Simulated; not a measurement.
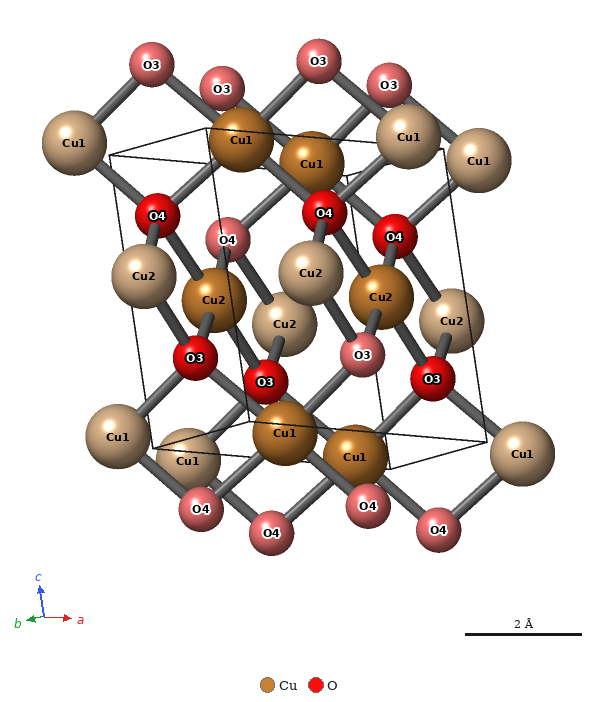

Fig. 1: The structure as given in the input (ball-and-stick view of the cell 2 times as large as that of the calculation, set on its symmetry axes, seen at an oblique angle; neighbours outside the cell are drawn fainter; atoms are numbered from 1 in the order of the input). An atom can appear more than once, as a periodic image. Near neighbours in the periodic cell (some may lie outside the picture): Cu has 4 O at 1.91 to 2.02 Å; O has 4 Cu at 1.91 to 2.02 Å.

Geometry relaxation, with input and output: CuO (part 1 of 3)

The run: geometry relaxation of CuO (Cc, 4 atoms in the cell). Method and program: DFT PBEsol, scalar-relativistic, plane waves, PAW, spin-polarised.

The structure derives from an entry of the Crystallography Open Database. Figures and captions count atoms from 1; the log counts them from 0 in places.

The program's output
```
Warning: checkpoint.read: spin seed differs: saved fd2eb2c3a313…, current 0d2f6392dab1…; the loaded state replaces the seed-built initial guess (but the starting_ns of a DFT+U solve that opens without the state's occupation matrices), so the run may converge into the producing seed's basin, or, where the symmetry group that follows from this deck's starting moments and starting_ns does not hold the saved magnetisation, lose that magnetisation at its first build. Where atoms have moved since the state was saved, this difference can also decide whether moments are moved with them. A self-consistent run of this deck without the state starts from its starting moments and, under a DFT+U term, its starting_ns
Engine: dft, aarch64-unknown-linux-gnu
Pseudopotentials: kind: paw
Pseudopotential: Cu, paw, valence charge 19, recommended cutoff 420 eV (normal), Cu.paw
Pseudopotential: O, paw, valence charge 6, recommended cutoff 420 eV (normal), O.paw
Functional definition: PBEsol
  exchange = pbesol_x
  correlation = pbesol_c
Crystal: 4 atoms, lattice volume = 40.651 Å³
Basis set: ecut = 420 eV, 789 PW (Γ), exchange–correlation on 40×40×72 points (8 copies of the dense FFT grid, shifted against one another)
Bands: 31, of which v1, the nominal top of the filled ones, is band 25 counted from 1 (24 counted from 0)
Symmetry: 2 space group operations
Space group: Cc (ITA 9), of the structure as read, at distance tolerance 3.4e-5 Å
Magnetic group: BNS 9.37 (UNI 44), of the structure as read, at distance tolerance 3.4e-5 Å
k-points: 320 of 1152 (time reversal used)
Non-local potential: Cu, projectors of the file, l = 0: 3, l = 1: 2, l = 2: 3, l = 3: 1
Non-local potential: O, projectors of the file, l = 0: 2, l = 1: 2, l = 2: 1
PAW form: soft (Blöchl's): semilocal exchange-correlation on the pseudo side does not see the compensation charge
PAW frozen core: Cu, regenerated for the run's functional, and the local potential with it (the file was generated under x = pbe(κ = 0.804, μ = 0.2195149727645171), c = pbe(β = 0.06672455060314922))
PAW frozen core: O, regenerated for the run's functional, and the local potential with it (the file was generated under x = pbe(κ = 0.804, μ = 0.2195149727645171), c = pbe(β = 0.06672455060314922))
PAW one-centre angular grid: Cu, 590 points (default); XC on 64 Gauss nodes
PAW one-centre angular grid: O, 110 points (default); XC on 64 Gauss nodes
Initial density: read from a saved state, or passed on in memory by an earlier SCF of this step, an earlier step, the calling program or the single point that the run made first
Stability of the state it starts from, as read at its close in the collinear treatment: not read negative (Ritz values of 1 − χ₀K, real part plus size of imaginary part, from 0.29 to 0.29, by its mixing steps under the symmetry group of the SCF that read it); its run was given moments
Starting moments: Σ|m| = 0.1 μB on 2 of 4 sites; this step starts from the density that it was given
Initial wavefunctions: pseudopotential atomic-orbital guess
Functional: x = pbesol(κ = 0.804, μ = 0.12345679012345678), c = pbesol(β = 0.046)
iter 1 solved again at ethr=4.66e-8 eV; its pass at ethr=3.10e-3 eV (dr2=2.33e-5 eV) is discarded
SCF iter   1: F=—  HF=-14296.359128 eV  |F-HF|=—  |Δ(HF+E_count)|=         —  Δρ=6.78e-7 (↑6.78e-7 ↓5.63e-7)  dr2=4.56e-10  dr2_m=1.98e-11  M=-0.000 μB ∫|m|=0.000 μB  β_m=0.30  ethr=4.66e-8  ⟨swp⟩=3.0  Hψ=123550  notcnv=0
eigensolver tolerance schedule: the retry pair's looser diagonalisation over-reported the residual by 51004.50 of it (diagonalisation noise at 3.27 of the residual, at the tolerance the schedule requests for it); recorded, not acted on — ethr = c·dr2/N_el stays at c = 1.0e-1
preconditioner: auto → Kerker (q_TF=auto, 2.824 Å⁻¹)  [metal: Δε(μ)=0.002 eV  Ē_g=12.164 eV  σ=0.050 eV  W_gap=0.03  n_scr=20 (ndim 8)  ℏωp=34.0 eV  f_vac=0.000  D(μ)=2.29/eV (n_scr^D=22)]
spin=Collinear: Kerker preconditioning applied to the charge; magnetization (m = ρ↑ − ρ↓) channel mixes plain (no charge-response kernel on spin).
SCF iter   2: F=-14296.359128 eV  HF=-14296.359128 eV  |F-HF|=7.28e-12  |Δ(HF+E_count)|=   1.20e-8  Δρ=5.53e-7 (↑5.53e-7 ↓4.54e-7)  dr2=2.82e-10  dr2_m=1.60e-11  M=-0.000 μB ∫|m|=0.000 μB  ethr=1.00e-12  ⟨swp⟩=5.4  Hψ=67560  notcnv=0
WARN: the starting moments were not kept: the SCF closed with an absolute magnetisation of 1.0e-5 μB, where they sum to 0.1 μB in size (2 sites). That is at most 0.1 of that sum. Measured as dr2_m measures the in/out step, that magnetisation stands 9.6e-11 eV from none, at or under the dr2_threshold of 1.0e-7 eV: it is no larger than a step whose dr2_m would equal this threshold. The system may hold no moment; this SCF shows only that its start led to no more than that. This SCF took its magnetisation from a saved state (the deck's checkpoint.read, a session's seed or a resume), or from the single point or search that the run made first, and not from the starting moments. Where the run's atoms have moved since that state, how it is taken is a key of its own (checkpoint.density_extrapolation: follow_atoms, where typed, takes the whole of its magnetisation to them with its atoms, but for some exceptions; the density_extrapolation keyword of a session's seed is the same key). To be rid of a resumed run's state, run its deck in a fresh run directory. To be rid of the state of a single point that the run made first, give starting moments in the input or, where a deck that gives them still makes one, type scf.lower_state_search: off. To try another start, run it without that state.
SCF 1 converged in 2 iterations: F = -14296.359128 eV  dr2 = 2.82e-10
  greatest PAW one-centre occupation: 1.000 electrons in one spin orbital (limit 2), on the Cu atom at site 1 (counted from 0), in its partial waves of l = 0
relax step   1: F+E_penalty+E_count = -14296.35912847 eV  Δ(F+E_penalty+E_count) = +0.000e0 eV  max|allowed force component| = 5.918e-1 eV/Å  Δτ_max = 0.0000 Å  P = -2.720 GPa  Ω = 40.651 Å³  fix = [volume]  reactions: volume -2.720 GPa  (2 SCF iters, dr2 threshold 1.00e-7 eV, accepted)
Basis set: ecut = 420 eV, 795 PW (Γ), exchange–correlation on 40×40×72 points (8 copies of the dense FFT grid, shifted against one another)
Initial density: handed on by an earlier stage of this run
Initial wavefunctions: those handed on with the density
iter 1 solved again at ethr=4.33e-6 eV; its pass at ethr=3.10e-3 eV (dr2=2.17e-3 eV) is discarded
SCF iter   1: F=—  HF=-14296.400858 eV  |F-HF|=—  |Δ(HF+E_count)|=         —  Δρ=2.02e-3 (↑2.02e-3 ↓1.98e-3)  dr2=2.18e-3  dr2_m=7.16e-6  M=0.000 μB ∫|m|=0.000 μB  β_m=0.30  ethr=4.33e-6  ⟨swp⟩=1.4  Hψ=91335  notcnv=0
preconditioner: auto → Kerker (q_TF=auto, 2.824 Å⁻¹)  [metal: Δε(μ)=0.000 eV  Ē_g=12.211 eV  σ=0.050 eV  W_gap=0.00  n_scr=20 (ndim 8)  ℏωp=34.0 eV  f_vac=0.000  D(μ)=2.42/eV (n_scr^D=26)]
spin=Collinear: Kerker preconditioning applied to the charge; magnetization (m = ρ↑ − ρ↓) channel mixes plain (no charge-response kernel on spin).
SCF iter   2: F=—  HF=-14296.400568 eV  |F-HF|=—  |Δ(HF+E_count)|=   2.89e-4  Δρ=1.25e-3 (↑1.25e-3 ↓1.22e-3)  dr2=6.13e-4  dr2_m=3.52e-6  M=0.000 μB ∫|m|=0.000 μB  β_m=0.44  ethr=4.33e-6  ⟨swp⟩=1.0  Hψ=19840  notcnv=0
SCF iter   3: F=—  HF=-14296.400501 eV  |F-HF|=—  |Δ(HF+E_count)|=   6.76e-5  Δρ=6.53e-4 (↑6.53e-4 ↓6.44e-4)  dr2=2.40e-4  dr2_m=5.88e-7  M=0.000 μB ∫|m|=0.000 μB  β_m=0.44  ethr=1.23e-6  ⟨swp⟩=2.3  Hψ=29436  notcnv=0
SCF iter   4: F=—  HF=-14296.400480 eV  |F-HF|=—  |Δ(HF+E_count)|=   2.05e-5  Δρ=1.62e-4 (↑1.62e-4 ↓1.61e-4)  dr2=2.26e-5  dr2_m=1.91e-8  M=0.000 μB ∫|m|=0.000 μB  β_m=0.57  ethr=4.80e-7  ⟨swp⟩=2.0  Hψ=25702  notcnv=0
SCF iter   5: F=—  HF=-14296.400482 eV  |F-HF|=—  |Δ(HF+E_count)|=   1.65e-6  Δρ=5.05e-5 (↑5.03e-5 ↓5.05e-5)  dr2=3.98e-6  dr2_m=3.89e-10  M=0.000 μB ∫|m|=0.000 μB  β_m=0.78  ethr=4.52e-8  ⟨swp⟩=1.0  Hψ=20030  notcnv=0
SCF iter   6: F=-14296.400482 eV  HF=-14296.400482 eV  |F-HF|=6.36e-8  |Δ(HF+E_count)|=   3.42e-8  Δρ=1.30e-5 (↑1.29e-5 ↓1.30e-5)  dr2=2.32e-7  dr2_m=4.29e-11  M=0.000 μB ∫|m|=0.000 μB  ethr=8.00e-10  ⟨swp⟩=3.0  Hψ=74889  notcnv=0
the starting moments were not kept: the SCF closed with an absolute magnetisation of 1.2e-5 μB, where they sum to 0.1 μB in size (2 sites). That is at most 0.1 of that sum. Measured as dr2_m measures the in/out step, that magnetisation stands 1.2e-10 eV from none, at or under the dr2_threshold of 4.0e-7 eV: it is no larger than a step whose dr2_m would equal this threshold.
SCF 2 converged in 6 iterations: F = -14296.400482 eV  dr2 = 2.32e-7
[... from here on the iterations of each SCF are left out, up to the last one ...]
relax step   2: F+E_penalty+E_count = -14296.40048161 eV  Δ(F+E_penalty+E_count) = -4.135e-2 eV  max|allowed force component| = 4.707e-1 eV/Å  Δτ_max = 0.0210 Å  P = -1.650 GPa  Ω = 40.651 Å³  energy of the carried Pulay correction = +6.348e-17 eV  fix = [volume]  reactions: volume -1.650 GPa  (6 SCF iters, dr2 threshold 4.00e-7 eV, accepted)
Basis set: ecut = 420 eV, 777 PW (Γ), exchange–correlation on 40×40×72 points (8 copies of the dense FFT grid, shifted against one another)
preconditioner: auto → Kerker (q_TF=auto, 2.824 Å⁻¹)  [metal: Δε(μ)=0.002 eV  Ē_g=12.412 eV  σ=0.050 eV  W_gap=0.02  n_scr=16 (ndim 8)  ℏωp=34.0 eV  f_vac=0.005  D(μ)=2.26/eV (n_scr^D=20)]
spin=Collinear: Kerker preconditioning applied to the charge; magnetization (m = ρ↑ − ρ↓) channel mixes plain (no charge-response kernel on spin).
the starting moments were not kept: the SCF closed with an absolute magnetisation of 1.1e-5 μB, where they sum to 0.1 μB in size (2 sites). That is at most 0.1 of that sum. Measured as dr2_m measures the in/out step, that magnetisation stands 9.3e-11 eV from none, at or under the dr2_threshold of 4.0e-7 eV: it is no larger than a step whose dr2_m would equal this threshold.
SCF 3 converged in 8 iterations: F = -14296.472850 eV  dr2 = 1.68e-8
relax step   3: F+E_penalty+E_count = -14296.47284955 eV  Δ(F+E_penalty+E_count) = -7.237e-2 eV  max|allowed force component| = 1.389e-1 eV/Å  Δτ_max = 0.0937 Å  P = +3.078 GPa  Ω = 40.651 Å³  energy of the carried Pulay correction = +1.904e-16 eV  fix = [volume]  reactions: volume +3.078 GPa  (8 SCF iters, dr2 threshold 4.00e-7 eV, accepted)
preconditioner: auto → Kerker (q_TF=auto, 2.824 Å⁻¹)  [metal: Δε(μ)=0.006 eV  Ē_g=12.479 eV  σ=0.050 eV  W_gap=0.06  n_scr=16 (ndim 8)  ℏωp=34.0 eV  f_vac=0.009  D(μ)=2.33/eV (n_scr^D=24)]
spin=Collinear: Kerker preconditioning applied to the charge; magnetization (m = ρ↑ − ρ↓) channel mixes plain (no charge-response kernel on spin).
the starting moments were not kept: the SCF closed with an absolute magnetisation of 1.7e-6 μB, where they sum to 0.1 μB in size (2 sites). That is at most 0.1 of that sum. Measured as dr2_m measures the in/out step, that magnetisation stands 2.1e-12 eV from none, at or under the dr2_threshold of 4.0e-7 eV: it is no larger than a step whose dr2_m would equal this threshold.
SCF 4 converged in 7 iterations: F = -14296.482366 eV  dr2 = 5.68e-8
relax step   4: F+E_penalty+E_count = -14296.48236619 eV  Δ(F+E_penalty+E_count) = -9.517e-3 eV  max|allowed force component| = 2.065e-2 eV/Å  Δτ_max = 0.0280 Å  P = +3.591 GPa  Ω = 40.651 Å³  energy of the carried Pulay correction = +6.348e-17 eV  fix = [volume]  reactions: volume +3.591 GPa  (7 SCF iters, dr2 threshold 4.00e-7 eV, accepted)
Basis set: ecut = 420 eV, 799 PW (Γ), exchange–correlation on 40×40×72 points (8 copies of the dense FFT grid, shifted against one another)
preconditioner: auto → Kerker (q_TF=auto, 2.824 Å⁻¹)  [metal: Δε(μ)=0.005 eV  Ē_g=12.481 eV  σ=0.050 eV  W_gap=0.06  n_scr=16 (ndim 8)  ℏωp=34.0 eV  f_vac=0.009  D(μ)=2.43/eV (n_scr^D=26)]
spin=Collinear: Kerker preconditioning applied to the charge; magnetization (m = ρ↑ − ρ↓) channel mixes plain (no charge-response kernel on spin).
the starting moments were not kept: the SCF closed with an absolute magnetisation of 2.3e-6 μB, where they sum to 0.1 μB in size (2 sites). That is at most 0.1 of that sum. Measured as dr2_m measures the in/out step, that magnetisation stands 4.1e-12 eV from none, at or under the dr2_threshold of 4.0e-7 eV: it is no larger than a step whose dr2_m would equal this threshold.
SCF 5 converged in 7 iterations: F = -14296.483895 eV  dr2 = 4.51e-8
relax step   5: F+E_penalty+E_count = -14296.48389466 eV  Δ(F+E_penalty+E_count) = -1.528e-3 eV  max|allowed force component| = 9.953e-3 eV/Å  Δτ_max = 0.0373 Å  P = +4.183 GPa  Ω = 40.651 Å³  energy of the carried Pulay correction = +6.348e-17 eV  fix = [volume]  reactions: volume +4.183 GPa  (7 SCF iters, dr2 threshold 4.00e-7 eV, accepted)
preconditioner: auto → Kerker (q_TF=auto, 2.824 Å⁻¹)  [metal: Δε(μ)=0.007 eV  Ē_g=12.495 eV  σ=0.050 eV  W_gap=0.08  n_scr=16 (ndim 8)  ℏωp=34.0 eV  f_vac=0.010  D(μ)=2.40/eV (n_scr^D=26)]
spin=Collinear: Kerker preconditioning applied to the charge; magnetization (m = ρ↑ − ρ↓) channel mixes plain (no charge-response kernel on spin).
the starting moments were not kept: the SCF closed with an absolute magnetisation of 4.0e-6 μB, where they sum to 0.1 μB in size (2 sites). That is at most 0.1 of that sum. Measured as dr2_m measures the in/out step, that magnetisation stands 1.1e-11 eV from none, at or under the dr2_threshold of 2.7e-7 eV: it is no larger than a step whose dr2_m would equal this threshold.
SCF 6 converged in 5 iterations: F = -14296.484392 eV  dr2 = 9.33e-8
relax step   6: F+E_penalty+E_count = -14296.48439220 eV  Δ(F+E_penalty+E_count) = -4.975e-4 eV  max|allowed force component| = 6.681e-4 eV/Å  Δτ_max = 0.0020 Å  P = +4.322 GPa  Ω = 40.651 Å³  energy of the carried Pulay correction = +6.348e-17 eV  fix = [volume]  reactions: volume +4.322 GPa  (5 SCF iters, dr2 threshold 2.74e-7 eV, accepted)
Initial wavefunctions: pseudopotential atomic-orbital guess (no wavefunctions were taken with the density)
preconditioner: auto → Kerker (q_TF=auto, 2.824 Å⁻¹)  [metal: Δε(μ)=0.006 eV  Ē_g=12.496 eV  σ=0.050 eV  W_gap=0.07  n_scr=16 (ndim 8)  ℏωp=34.0 eV  f_vac=0.010  D(μ)=2.40/eV (n_scr^D=26)]
spin=Collinear: Kerker preconditioning applied to the charge; magnetization (m = ρ↑ − ρ↓) channel mixes plain (no charge-response kernel on spin).
the starting moments were not kept: the SCF closed with an absolute magnetisation of 1.0e-6 μB, where they sum to 0.1 μB in size (2 sites). That is at most 0.1 of that sum. Measured as dr2_m measures the in/out step, that magnetisation stands 8.5e-13 eV from none, at or under the dr2_threshold of 6.4e-10 eV: it is no larger than a step whose dr2_m would equal this threshold.
SCF 7 converged in 7 iterations: F = -14296.496049 eV  dr2 = 2.74e-10
relax step   7: F+E_penalty+E_count = -14296.49604884 eV  Δ(F+E_penalty+E_count) = -1.166e-2 eV  max|allowed force component| = 1.973e-3 eV/Å  Δτ_max = 0.0000 Å  P = +4.708 GPa  Ω = 40.651 Å³  fix = [volume]  reactions: volume +4.708 GPa  stress off target by 7.53e-1 GPa on what of the cell is left free  SCF on the basis re-selected at this cell (its energy is not comparable with the rows above)  (7 SCF iters)
basis re-selected at this cell: Δ(F+E_penalty+E_count) = -1.166e-2 eV, ΔP = +0.386 GPa vs the last step (what re-selecting the basis moved, of the pressure what is left beyond the Pulay correction that the steps carried, after the strain that the cell walked since its last selection, with what the two solves' SCF thresholds leave and, on support functions, any second-order correction that the steps lacked; it is no measure of the basis error at this ecutwfc). This SCF's stress stands 7.53e-1 GPa from its target on what of the cell is left free (relax.cell.stress_tol is 2.00e-1 GPa) and its largest allowed force component is 1.97e-3 eV/Å (relax.f_tol is 2.00e-2 eV/Å): not within both, so this SCF does not close the relaxation
preconditioner: auto → Kerker (q_TF=auto, 2.824 Å⁻¹)  [metal: Δε(μ)=0.002 eV  Ē_g=12.572 eV  σ=0.050 eV  W_gap=0.02  n_scr=16 (ndim 8)  ℏωp=34.0 eV  f_vac=0.013  D(μ)=2.34/eV (n_scr^D=20)]
spin=Collinear: Kerker preconditioning applied to the charge; magnetization (m = ρ↑ − ρ↓) channel mixes plain (no charge-response kernel on spin).
the starting moments were not kept: the SCF closed with an absolute magnetisation of 1.1e-5 μB, where they sum to 0.1 μB in size (2 sites). That is at most 0.1 of that sum. Measured as dr2_m measures the in/out step, that magnetisation stands 9.0e-11 eV from none, at or under the dr2_threshold of 4.0e-7 eV: it is no larger than a step whose dr2_m would equal this threshold.
SCF 8 converged in 6 iterations: F = -14296.501024 eV  dr2 = 1.80e-7
relax step   8: F+E_penalty+E_count = -14296.50102412 eV  Δ(F+E_penalty+E_count) = -4.975e-3 eV  max|allowed force component| = 1.265e-3 eV/Å  Δτ_max = 0.0207 Å  P = +5.918 GPa  Ω = 40.651 Å³  energy of the carried Pulay correction = -9.995e-5 eV  fix = [volume]  reactions: volume +5.918 GPa  (6 SCF iters, dr2 threshold 4.00e-7 eV, accepted)
preconditioner: auto → Kerker (q_TF=auto, 2.824 Å⁻¹)  [metal: Δε(μ)=0.007 eV  Ē_g=12.597 eV  σ=0.050 eV  W_gap=0.08  n_scr=16 (ndim 8)  ℏωp=34.0 eV  f_vac=0.015  D(μ)=2.30/eV (n_scr^D=20)]
spin=Collinear: Kerker preconditioning applied to the charge; magnetization (m = ρ↑ − ρ↓) channel mixes plain (no charge-response kernel on spin).
the starting moments were not kept: the SCF closed with an absolute magnetisation of 3.0e-6 μB, where they sum to 0.1 μB in size (2 sites). That is at most 0.1 of that sum. Measured as dr2_m measures the in/out step, that magnetisation stands 7.1e-12 eV from none, at or under the dr2_threshold of 6.4e-10 eV: it is no larger than a step whose dr2_m would equal this threshold.
SCF 9 converged in 8 iterations: F = -14296.501430 eV  dr2 = 2.91e-10
relax step   9: F+E_penalty+E_count = -14296.50143044 eV  Δ(F+E_penalty+E_count) = -4.063e-4 eV  max|allowed force component| = 7.861e-3 eV/Å  Δτ_max = 0.0058 Å  P = +6.238 GPa  Ω = 40.651 Å³  energy of the carried Pulay correction = -1.375e-4 eV  fix = [volume]  reactions: volume +6.238 GPa  (8 SCF iters, accepted)
preconditioner: auto → Kerker (q_TF=auto, 2.824 Å⁻¹)  [metal: Δε(μ)=0.007 eV  Ē_g=12.598 eV  σ=0.050 eV  W_gap=0.08  n_scr=16 (ndim 8)  ℏωp=34.0 eV  f_vac=0.015  D(μ)=2.30/eV (n_scr^D=20)]
spin=Collinear: Kerker preconditioning applied to the charge; magnetization (m = ρ↑ − ρ↓) channel mixes plain (no charge-response kernel on spin).
the starting moments were not kept: the SCF closed with an absolute magnetisation of 7.8e-7 μB, where they sum to 0.1 μB in size (2 sites). That is at most 0.1 of that sum. Measured as dr2_m measures the in/out step, that magnetisation stands 4.5e-13 eV from none, at or under the dr2_threshold of 6.4e-10 eV: it is no larger than a step whose dr2_m would equal this threshold.
SCF 10 converged in 7 iterations: F = -14296.503621 eV  dr2 = 9.29e-12
```

Time and hardware: the PBEsol fixed-volume relaxation behind this (4 atoms in its input) took 4 min of wall time on 4 threads of Arm Neoverse V1, with a peak memory of 0.83 GiB. Command: `dft run input.yaml --threads 4 --pin off --max-ram 9216MiB --backend cpu --events-out ev --progress --plain --runs-dir out`. The host was shared, and the program was a development build.
